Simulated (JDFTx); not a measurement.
## A series of single points on Be2C

System: Be2C (Fm-3m, 3 atoms in the cell).
Method: Kohn-Sham DFT of a periodic cell, PBEsol, PseudoDojo-SR-PBEsol-0.4.1-standard, no spin polarisation (JDFTx 1.7.0 (patched build)).

The 7 runs differ only in the geometry, by an even scaling of the cell at fixed fractional positions. The structure derives from an entry of the Crystallography Open Database.

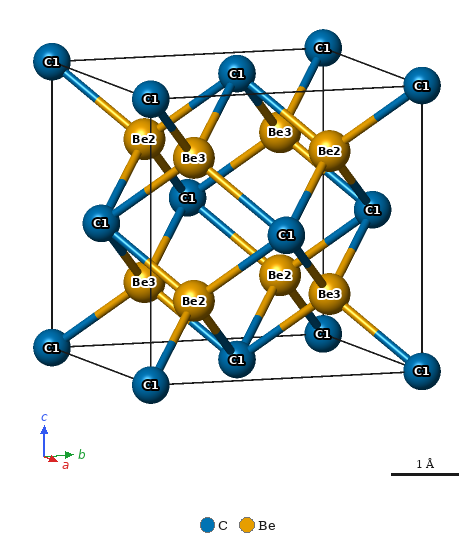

Figure 1. The structure of run 4 (ball-and-stick view of the cell 4 times as large as that of the calculation, set on its symmetry axes, seen slightly off an axis; atoms are numbered from 1 in the order of the input). An atom can appear more than once, as a periodic image.

### Input of run 4
```
lattice \
    0.0000000000     4.0912570598     4.0912570598 \
    4.0912570598     0.0000000000     4.0912570598 \
    4.0912570598     4.0912570598     0.0000000000
coords-type Lattice
ion C      0.0000000000     0.0000000000     0.0000000000 1
ion Be     0.7500000000     0.7500000000     0.7500000000 1
ion Be     0.2500000000     0.2500000000     0.2500000000 1

ion-species pseudo/C.upf
ion-species pseudo/Be.upf
elec-cutoff 44 352
elec-ex-corr gga-PBEsol
kpoint-folding 11 11 11
elec-smearing Fermi 0.0018374661
elec-n-bands 11
electronic-SCF nIterations 100 energyDiffThreshold 1e-09
electronic-minimize nIterations 30 energyDiffThreshold 1e-7
forces-output-coords Cartesian

dump-name run.$VAR
dump End Ecomponents EigStats BandEigs Kpoints Forces Stress
```

Command:
```bash
jdftx -c 1 -i Be2C.in -o Be2C.out
```

Run 2 differs from it as follows:
```diff
-    0.0000000000     4.0912570598     4.0912570598 \
-    4.0912570598     0.0000000000     4.0912570598 \
-    4.0912570598     4.0912570598     0.0000000000
+    0.0000000000     4.0359630241     4.0359630241 \
+    4.0359630241     0.0000000000     4.0359630241 \
+    4.0359630241     4.0359630241     0.0000000000
```

### Results, with one run withheld

```tsv
run	volume per atom (Å³)	free energy per atom, from the lowest run given (meV)	pressure (GPa)	gap on the mesh (eV)
1	6.359	11.76	11.77	1.20
2	6.495	?	?	?
3	6.630	0.12	2.21	1.18
4	6.765	0.00	−1.96	1.17
5	6.901	3.25	−5.76	1.16
6	7.036	9.56	−9.24	1.15
7	7.171	18.69	−12.42	1.14
```

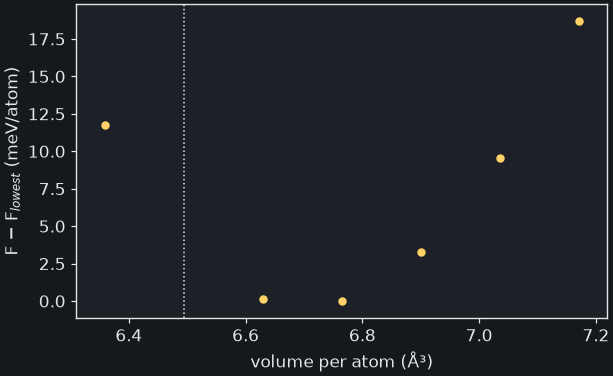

Figure 2. Free energy per atom of the runs given; the dotted line marks run 2.

What should run 2 give?

A cubic polynomial in V^(−2/3) (the Birch–Murnaghan form), fitted to the 6 runs given, misses them by at most 0.01 meV per atom. With x = V^(−2/3) − 0.27857 Å⁻², it reads F = 0.545 − 674.52 x + 1.2335e+05 x² − 1.4367e+05 x³ (meV per atom). At run 2 it gives 3.91 meV per atom, and the run itself gives 3.92. The slope of the fit gives a pressure −dF/dV of 6.79 GPa there, and the run prints 6.77 GPa. The fit has its minimum at 6.702 Å³ per atom, where V d²F/dV² gives 205 GPa: the bulk modulus at this level, since symmetry fixes the shape and the positions. The gap on the mesh goes, without turning, from 1.20 eV in run 1 to 1.14 eV in run 7; run 2 has 1.19 eV. These are gaps of this functional on this mesh, which can miss the band edges; they aren't the measured gap.

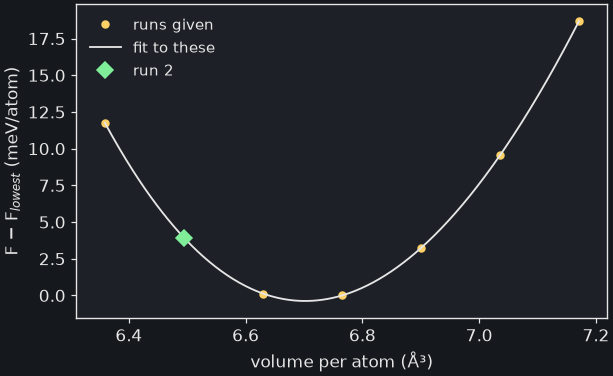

Figure 3. The fit and the withheld run.

### Some lines of the output (run 2)
```
[...]
unit cell volume = 131.484
     Etot =      -33.5123779518004383
        F =      -33.5123779539699811
	HOMO-LUMO gap: +0.043791
	Optical gap  : +0.154194 at state 0 ( [ +0.000000 +0.000000 +0.000000 ] spin 0 )
```

Run times: 7 timed runs behind this (PBEsol equation of state; inputs of 3 atoms) needed 23 to 27 s of wall time each (median 26 s), on one thread of Intel Xeon 6975P-C (Granite Rapids). The hosts were shared, so the times are rough.
